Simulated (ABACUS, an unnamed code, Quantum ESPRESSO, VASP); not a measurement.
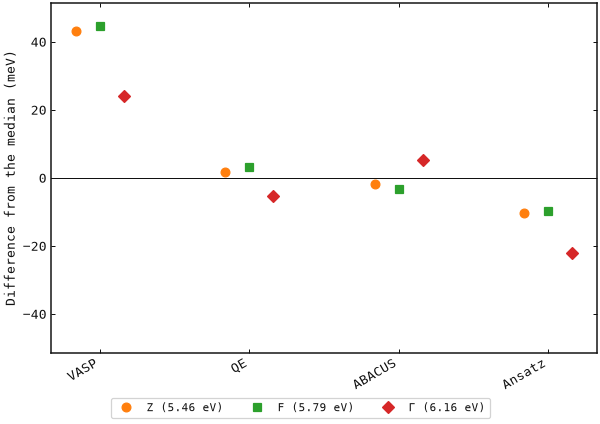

Lowest conduction level at each named k point, counted from the valence-band top at Z, for CsO$_{3}$Cl, space group R3m, 5 atoms in the primitive cell; a = 6.424 Å, c = 8.254 Å (hexagonal axes). Four programs ran PBE (no spin polarisation, no spin-orbit coupling) on the same cell and 6×6×6 k mesh. The plot shows each result less the median of the plane-wave runs, which the legend gives. In reduced coordinates of the cell that was run, Z is (0.5, 0.5, 0.5) and F is (0.5, 0.5, 0). The cell is at 4 GPa in the unnamed code.

Question: How well do the programs agree?

Answer: The plane-wave programs (unnamed code, ABACUS, VASP and Quantum ESPRESSO) agree within 55 meV at these points.

| program | kind | valence electrons | Z (eV) | F (eV) | Γ (eV) |
| --- | --- | --- | --- | --- | --- |
| VASP | plane waves | 34 | 5.506 | 5.838 | 6.188 |
| Quantum ESPRESSO | plane waves | 34 | 5.465 | 5.797 | 6.159 |
| ABACUS | plane waves | 34 | 5.461 | 5.790 | 6.169 |
| unnamed code | plane waves | 34 | 5.453 | 5.784 | 6.142 |

Settings. VASP PAW PBE potentials, release 64 (Cs_sv, Cl, O), 520 eV cutoff, Fermi-Dirac smearing of 0.05 eV (VASP 6.6.1). SSSP 1.3 efficiency PBE, 748 eV cutoff, Fermi-Dirac smearing of 0.05 eV (Quantum ESPRESSO 7.5). PseudoDojo NC SR 0.4.1 PBE standard, 1143 eV cutoff, Fermi-Dirac smearing of 0.05 eV (ABACUS 3.10.1). Unnamed-code PAW, 420 eV cutoff, Fermi-Dirac smearing of 0.05 eV (unnamed code).

LDA, GGA and most meta-GGA functionals understate gaps.

How long it took:

- unnamed code: 4.5 s of wall time on 2 threads of an Intel Xeon at 2.7 GHz, started by `dft run input.yaml --threads 2 --pin off --max-ram 5120MiB --backend cpu --events-out ev --progress --plain --runs-dir out`.
- ABACUS: 4 cores (one MPI rank each) of an AMD EPYC 7B13 (Zen 3), started by `OMP_NUM_THREADS=1 mpirun -np 4 abacus > log`.
- VASP: 1 core of an AMD EPYC 9R45 (Zen 5), started by `mpirun -np 1 vasp_std > vasp.out`.
- Quantum ESPRESSO: 1 thread of an Arm Neoverse V1.

Time is that of a single run on a host shared with other jobs, which can slow it. Time includes anything else that the run computed. The unnamed code was a development build.
